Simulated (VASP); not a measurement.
Electronic-structure run, with input and output: MoTe2 (part 2 of 3)

MoTe2 (slab, 9 atoms in the cell); Kohn-Sham DFT of a periodic cell, PBE with D3(BJ), spin-orbit coupling, VASP PAW PBE potentials, recommended, no spin polarisation (VASP 6.6.1); cutoff 520 eV, 12×12×1 k-mesh, Gaussian smearing of 0.03 eV. The structure derives from an entry of the Crystallography Open Database.

Geometry of the input (Å; fractional positions):
```
3.4975  -0.0000  0.0000
-1.7488  3.0290  0.0000
0.0000  0.0000  35.5788
Te 0.3333  0.6667  0.2564
Te 0.3333  0.6667  0.3587
Te 0.6667  0.3333  0.4489
Te 0.6667  0.3333  0.5511
Te 0.3333  0.6667  0.6413
Te 0.3333  0.6667  0.7436
Mo 0.6667  0.3333  0.3075
Mo 0.3333  0.6667  0.5000
Mo 0.6667  0.3333  0.6925
```

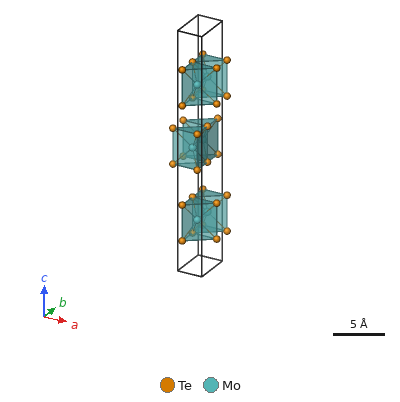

Fig. 1: The structure (polyhedral view of the 1 × 2 repeat of the cell, with the vacuum cut short, seen slightly off an axis; polyhedra are completed across the faces of the cell). An atom can appear more than once, as a periodic image.

Parts of OUTCAR, continued:
```
   LRPA    =     F    only Hartree local field effects (RPA)
 Gauss-broadening in eV      SIGMA  =   0.03
  energy-cutoff  :      520.00
  volume of cell :      376.92
 maximum number of plane-waves:     20482
 NGX is ok and might be reduce to    28
   NGX = 13   NGY = 13   NGZ =133

 dipolmoment           0.000000      0.000000      0.000000 electrons x Angstroem

 number of electron      78.0000003 magnetization       0.0000000      0.0000000      0.0000000

 number of electron      78.0000003 magnetization      -0.0000000     -0.0000000     -0.0000000

 number of electron      78.0000003 magnetization       0.0000000     -0.0000000     -0.0000000

 dipolmoment           0.000000      0.000000     -0.000000 electrons x Angstroem

 Free energy of the ion-electron system (eV)
  ---------------------------------------------------
  ext. energy  EPLUGINS =         0.00000000
  ---------------------------------------------------
  free energy    TOTEN  =       -54.81658136 eV

  energy without entropy =      -54.81658136  energy(sigma->0) =      -54.81658136

 E-fermi :   3.1768     XC(G=0):  -6.5057     alpha+bet : -8.1930

 val. band max:        3.0363607052   @ k =   0.0000   0.0000   0.0000
 cond. band min:       3.7897326437   @ k =  -0.2500  -0.1667   0.0000
 fundamental gap:      0.7533719385
 Fermi energy:         3.1767500389

 k-point     1 :       0.0000    0.0000    0.0000
  band No.  band energies     occupation
      1     -57.8150      1.00000
      2     -57.8150      1.00000
      3     -57.8140      1.00000
      4     -57.8140      1.00000
      5     -57.8140      1.00000
      6     -57.8140      1.00000
      7     -33.5311      1.00000
      8     -33.5311      1.00000
      9     -33.5292      1.00000
     10     -33.5292      1.00000
     11     -33.5292      1.00000
     12     -33.5292      1.00000
     13     -31.1543      1.00000
     14     -31.1543      1.00000
     15     -31.1534      1.00000
     16     -31.1534      1.00000
     17     -31.1534      1.00000
     18     -31.1534      1.00000
     19     -31.0557      1.00000
     20     -31.0557      1.00000
     21     -31.0519      1.00000
     22     -31.0519      1.00000
     23     -31.0519      1.00000
     24     -31.0519      1.00000
     25     -10.1217      1.00000
     26     -10.1217      1.00000
     27      -9.9656      1.00000
     28      -9.9656      1.00000
     29      -9.7928      1.00000
     30      -9.7928      1.00000
     31      -9.2274      1.00000
     32      -9.2274      1.00000
     33      -8.9667      1.00000
     34      -8.9667      1.00000
     35      -8.7694      1.00000
     36      -8.7694      1.00000
     37      -2.9125      1.00000
     38      -2.9125      1.00000
     39      -2.4033      1.00000
     40      -2.4033      1.00000
     41      -1.8013      1.00000
     42      -1.8013      1.00000
     43      -0.0049      1.00000
     44      -0.0049      1.00000
     45       0.7915      1.00000
     46       0.7915      1.00000
     47       1.1317      1.00000
     48       1.1317      1.00000
     49       1.2036      1.00000
     50       1.2036      1.00000
     51       1.2250      1.00000
     52       1.2250      1.00000
     53       1.2432      1.00000
     54       1.2432      1.00000
     55       1.2454      1.00000
     56       1.2454      1.00000
     57       1.2743      1.00000
     58       1.2743      1.00000
     59       1.7402      1.00000
     60       1.7402      1.00000
     61       1.7769      1.00000
     62       1.7769      1.00000
     63       1.8617      1.00000
     64       1.8617      1.00000
     65       1.9356      1.00000
     66       1.9356      1.00000
     67       2.1036      1.00000
     68       2.1036      1.00000
     69       2.1263      1.00000
     70       2.1263      1.00000
     71       2.1272      1.00000
     72       2.1272      1.00000
     73       2.1374      1.00000
     74       2.1374      1.00000
     75       2.9454      1.00000
     76       2.9454      1.00000
     77       3.0364      1.00000
     78       3.0364      1.00000
     79       5.5992      0.00000
     80       5.5992      0.00000
     81       5.6596      0.00000
     82       5.6596      0.00000
     83       5.7415      0.00000
     84       5.7415      0.00000
     85       5.9028      0.00000
     86       5.9028      0.00000
     87       6.0296      0.00000
     88       6.0296      0.00000
     89       6.1355      0.00000
     90       6.1355      0.00000

 k-point     2 :       0.0833   -0.0000    0.0000
  band No.  band energies     occupation
      1     -57.8143      1.00000
      2     -57.8143      1.00000
      3     -57.8133      1.00000
      4     -57.8133      1.00000
      5     -57.8133      1.00000
      6     -57.8133      1.00000
      7     -33.5336      1.00000
      8     -33.5336      1.00000
      9     -33.5317      1.00000
     10     -33.5317      1.00000
     11     -33.5317      1.00000
     12     -33.5317      1.00000
     13     -31.1551      1.00000
     14     -31.1551      1.00000
     15     -31.1542      1.00000
     16     -31.1542      1.00000
     17     -31.1542      1.00000
     18     -31.1542      1.00000
     19     -31.0620      1.00000
     20     -31.0620      1.00000
     21     -31.0581      1.00000
     22     -31.0581      1.00000
     23     -31.0581      1.00000
     24     -31.0581      1.00000
     25     -10.0213      1.00000
     26     -10.0213      1.00000
     27      -9.8664      1.00000
     28      -9.8664      1.00000
     29      -9.6936      1.00000
     30      -9.6936      1.00000
     31      -9.1516      1.00000
     32      -9.1516      1.00000
     33      -8.8953      1.00000
     34      -8.8953      1.00000
     35      -8.7026      1.00000
     36      -8.7026      1.00000
     37      -2.8038      1.00000
     38      -2.8038      1.00000
     39      -2.3004      1.00000
     40      -2.3004      1.00000
     41      -1.6982      1.00000
     42      -1.6982      1.00000
     43      -0.0577      1.00000
     44      -0.0577      1.00000
     45       0.6786      1.00000
     46       0.6786      1.00000
     47       0.9499      1.00000
     48       0.9499      1.00000
     49       0.9969      1.00000
     50       0.9969      1.00000
     51       1.0498      1.00000
     52       1.0498      1.00000
     53       1.2529      1.00000
     54       1.2529      1.00000
     55       1.2990      1.00000
     56       1.2990      1.00000
     57       1.3224      1.00000
     58       1.3224      1.00000
     59       1.4517      1.00000
     60       1.4517      1.00000
     61       1.7573      1.00000
     62       1.7573      1.00000
     63       1.7650      1.00000
     64       1.7650      1.00000
     65       1.8179      1.00000
     66       1.8179      1.00000
     67       2.0150      1.00000
     68       2.0150      1.00000
     69       2.0510      1.00000
     70       2.0510      1.00000
     71       2.1197      1.00000
     72       2.1197      1.00000
     73       2.2347      1.00000
     74       2.2347      1.00000
     75       2.9518      1.00000
     76       2.9518      1.00000
     77       2.9699      1.00000
     78       2.9699      1.00000
     79       5.4119      0.00000
     80       5.4119      0.00000
     81       5.4480      0.00000
     82       5.4480      0.00000
     83       5.5197      0.00000
     84       5.5197      0.00000
     85       5.5829      0.00000
     86       5.5829      0.00000
     87       5.6585      0.00000
     88       5.6585      0.00000
     89       5.7238      0.00000
     90       5.7238      0.00000

 k-point     3 :      -0.0833    0.0000    0.0000
  band No.  band energies     occupation
      1     -57.8143      1.00000
      2     -57.8143      1.00000
      3     -57.8133      1.00000
      4     -57.8133      1.00000
      5     -57.8133      1.00000
      6     -57.8133      1.00000
      7     -33.5336      1.00000
      8     -33.5336      1.00000
      9     -33.5317      1.00000
     10     -33.5317      1.00000
     11     -33.5317      1.00000
     12     -33.5317      1.00000
     13     -31.1551      1.00000
     14     -31.1551      1.00000
     15     -31.1542      1.00000
     16     -31.1542      1.00000
     17     -31.1542      1.00000
     18     -31.1542      1.00000
     19     -31.0620      1.00000
     20     -31.0620      1.00000
     21     -31.0581      1.00000
     22     -31.0581      1.00000
     23     -31.0581      1.00000
     24     -31.0581      1.00000
     25     -10.0213      1.00000
     26     -10.0213      1.00000
     27      -9.8664      1.00000
     28      -9.8664      1.00000
     29      -9.6936      1.00000
     30      -9.6936      1.00000
     31      -9.1516      1.00000
     32      -9.1516      1.00000
     33      -8.8953      1.00000
     34      -8.8953      1.00000
     35      -8.7026      1.00000
     36      -8.7026      1.00000
     37      -2.8038      1.00000
     38      -2.8038      1.00000
     39      -2.3004      1.00000
     40      -2.3004      1.00000
     41      -1.6982      1.00000
     42      -1.6982      1.00000
     43      -0.0577      1.00000
     44      -0.0577      1.00000
     45       0.6786      1.00000
     46       0.6786      1.00000
     47       0.9499      1.00000
     48       0.9499      1.00000
     49       0.9969      1.00000
     50       0.9969      1.00000
     51       1.0498      1.00000
     52       1.0498      1.00000
     53       1.2529      1.00000
     54       1.2529      1.00000
     55       1.2990      1.00000
     56       1.2990      1.00000
     57       1.3224      1.00000
     58       1.3224      1.00000
     59       1.4517      1.00000
     60       1.4517      1.00000
     61       1.7573      1.00000
     62       1.7573      1.00000
     63       1.7650      1.00000
     64       1.7650      1.00000
     65       1.8179      1.00000
     66       1.8179      1.00000
     67       2.0150      1.00000
     68       2.0150      1.00000
     69       2.0510      1.00000
     70       2.0510      1.00000
     71       2.1197      1.00000
     72       2.1197      1.00000
     73       2.2347      1.00000
     74       2.2347      1.00000
     75       2.9518      1.00000
     76       2.9518      1.00000
     77       2.9699      1.00000
     78       2.9699      1.00000
     79       5.4119      0.00000
     80       5.4119      0.00000
     81       5.4480      0.00000
     82       5.4480      0.00000
     83       5.5197      0.00000
     84       5.5197      0.00000
     85       5.5829      0.00000
     86       5.5829      0.00000
     87       5.6585      0.00000
     88       5.6585      0.00000
     89       5.7238      0.00000
     90       5.7238      0.00000

 k-point     4 :       0.1667    0.0000    0.0000
  band No.  band energies     occupation
      1     -57.8124      1.00000
      2     -57.8124      1.00000
      3     -57.8114      1.00000
      4     -57.8114      1.00000
      5     -57.8114      1.00000
      6     -57.8114      1.00000
      7     -33.5403      1.00000
      8     -33.5403      1.00000
      9     -33.5384      1.00000
     10     -33.5384      1.00000
     11     -33.5384      1.00000
     12     -33.5384      1.00000
     13     -31.1580      1.00000
     14     -31.1580      1.00000
     15     -31.1571      1.00000
     16     -31.1571      1.00000
     17     -31.1571      1.00000
     18     -31.1571      1.00000
     19     -31.0783      1.00000
     20     -31.0783      1.00000
     21     -31.0744      1.00000
     22     -31.0744      1.00000
     23     -31.0744      1.00000
     24     -31.0744      1.00000
     25      -9.7281      1.00000
     26      -9.7281      1.00000
     27      -9.5774      1.00000
     28      -9.5774      1.00000
     29      -9.4054      1.00000
     30      -9.4054      1.00000
     31      -8.9306      1.00000
     32      -8.9306      1.00000
     33      -8.6881      1.00000
     34      -8.6881      1.00000
     35      -8.5093      1.00000
     36      -8.5093      1.00000
     37      -2.5005      1.00000
     38      -2.5005      1.00000
     39      -2.0200      1.00000
     40      -2.0200      1.00000
     41      -1.4228      1.00000
     42      -1.4228      1.00000
     43      -0.2225      1.00000
     44      -0.2225      1.00000
     45       0.2742      1.00000
     46       0.2742      1.00000
     47       0.3594      1.00000
     48       0.3594      1.00000
     49       0.4246      1.00000
     50       0.4246      1.00000
     51       0.5460      1.00000
     52       0.5460      1.00000
     53       0.8207      1.00000
     54       0.8207      1.00000
     55       1.4439      1.00000
     56       1.4439      1.00000
     57       1.4614      1.00000
     58       1.4614      1.00000
     59       1.4909      1.00000
     60       1.4909      1.00000
     61       1.5318      1.00000
     62       1.5318      1.00000
     63       1.5378      1.00000
     64       1.5378      1.00000
     65       1.5599      1.00000
     66       1.5599      1.00000
     67       1.8376      1.00000
     68       1.8376      1.00000
     69       1.8798      1.00000
     70       1.8798      1.00000
     71       2.0649      1.00000
     72       2.0649      1.00000
     73       2.2011      1.00000
     74       2.2011      1.00000
     75       2.5901      1.00000
     76       2.5901      1.00000
     77       2.6837      1.00000
     78       2.6837      1.00000
     79       4.7932      0.00000
     80       4.7932      0.00000
     81       4.8633      0.00000
     82       4.8633      0.00000
     83       4.9588      0.00000
     84       4.9588      0.00000
     85       5.0584      0.00000
     86       5.0584      0.00000
     87       5.1398      0.00000
     88       5.1398      0.00000
     89       5.2769      0.00000
     90       5.2769      0.00000

 k-point     5 :      -0.1667    0.0000    0.0000
  band No.  band energies     occupation
      1     -57.8124      1.00000
      2     -57.8124      1.00000
      3     -57.8114      1.00000
      4     -57.8114      1.00000
      5     -57.8114      1.00000
      6     -57.8114      1.00000
      7     -33.5403      1.00000
      8     -33.5403      1.00000
      9     -33.5384      1.00000
     10     -33.5384      1.00000
     11     -33.5384      1.00000
     12     -33.5384      1.00000
     13     -31.1580      1.00000
     14     -31.1580      1.00000
     15     -31.1571      1.00000
     16     -31.1571      1.00000
     17     -31.1571      1.00000
     18     -31.1571      1.00000
     19     -31.0783      1.00000
     20     -31.0783      1.00000
     21     -31.0744      1.00000
     22     -31.0744      1.00000
     23     -31.0744      1.00000
     24     -31.0744      1.00000
     25      -9.7281      1.00000
     26      -9.7281      1.00000
     27      -9.5774      1.00000
     28      -9.5774      1.00000
     29      -9.4054      1.00000
     30      -9.4054      1.00000
     31      -8.9306      1.00000
     32      -8.9306      1.00000
     33      -8.6881      1.00000
     34      -8.6881      1.00000
     35      -8.5093      1.00000
     36      -8.5093      1.00000
     37      -2.5005      1.00000
     38      -2.5005      1.00000
     39      -2.0200      1.00000
     40      -2.0200      1.00000
     41      -1.4228      1.00000
     42      -1.4228      1.00000
     43      -0.2225      1.00000
     44      -0.2225      1.00000
     45       0.2742      1.00000
     46       0.2742      1.00000
     47       0.3594      1.00000
     48       0.3594      1.00000
     49       0.4246      1.00000
     50       0.4246      1.00000
     51       0.5460      1.00000
     52       0.5460      1.00000
     53       0.8207      1.00000
     54       0.8207      1.00000
     55       1.4439      1.00000
     56       1.4439      1.00000
     57       1.4614      1.00000
     58       1.4614      1.00000
     59       1.4909      1.00000
     60       1.4909      1.00000
     61       1.5318      1.00000
     62       1.5318      1.00000
     63       1.5378      1.00000
     64       1.5378      1.00000
     65       1.5599      1.00000
     66       1.5599      1.00000
     67       1.8376      1.00000
     68       1.8376      1.00000
     69       1.8798      1.00000
     70       1.8798      1.00000
     71       2.0649      1.00000
     72       2.0649      1.00000
     73       2.2011      1.00000
     74       2.2011      1.00000
     75       2.5901      1.00000
     76       2.5901      1.00000
     77       2.6837      1.00000
     78       2.6837      1.00000
     79       4.7932      0.00000
     80       4.7932      0.00000
     81       4.8633      0.00000
     82       4.8633      0.00000
     83       4.9588      0.00000
     84       4.9588      0.00000
     85       5.0584      0.00000
     86       5.0584      0.00000
     87       5.1398      0.00000
     88       5.1398      0.00000
     89       5.2769      0.00000
     90       5.2769      0.00000

 [... the levels of 18 k-points are left out ...]

 k-point    24 :      -0.2500   -0.1667    0.0000
  band No.  band energies     occupation
      1     -57.8061      1.00000
      2     -57.8061      1.00000
      3     -57.8051      1.00000
      4     -57.8051      1.00000
      5     -57.8051      1.00000
      6     -57.8051      1.00000
      7     -33.5648      1.00000
      8     -33.5628      1.00000
      9     -33.5628      1.00000
     10     -33.5602      1.00000
     11     -33.5582      1.00000
     12     -33.5582      1.00000
     13     -31.1740      1.00000
     14     -31.1732      1.00000
     15     -31.1727      1.00000
     16     -31.1727      1.00000
     17     -31.1716      1.00000
     18     -31.1716      1.00000
     19     -31.1271      1.00000
     20     -31.1239      1.00000
     21     -31.1239      1.00000
     22     -31.1199      1.00000
     23     -31.1165      1.00000
     24     -31.1165      1.00000
     25      -8.4845      1.00000
     26      -8.4818      1.00000
     27      -8.3734      1.00000
     28      -8.3628      1.00000
     29      -8.2245      1.00000
     30      -8.2205      1.00000
     31      -8.0062      1.00000
     32      -8.0043      1.00000
     33      -7.8457      1.00000
     34      -7.8443      1.00000
     35      -7.7412      1.00000
     36      -7.7408      1.00000
     37      -1.8873      1.00000
     38      -1.8864      1.00000
     39      -1.7132      1.00000
     40      -1.7089      1.00000
     41      -1.6115      1.00000
     42      -1.6104      1.00000
     43      -1.2469      1.00000
     44      -1.1916      1.00000
     45      -1.1753      1.00000
     46      -1.1029      1.00000
     47      -1.0623      1.00000
     48      -0.9818      1.00000
     49      -0.7394      1.00000
     50      -0.6809      1.00000
     51      -0.5913      1.00000
     52      -0.5071      1.00000
     53      -0.3442      1.00000
     54      -0.3194      1.00000
     55      -0.1086      1.00000
     56      -0.1028      1.00000
     57       0.1566      1.00000
```

Timing: the PBE+D3(BJ) band structure with spin-orbit coupling behind this (9 atoms in its input) took 40 min on 4 MPI ranks of Intel Xeon 6975P-C (Granite Rapids). The command was `mpirun -np 4 vasp_ncl > vasp.out`. The host was shared with other jobs.
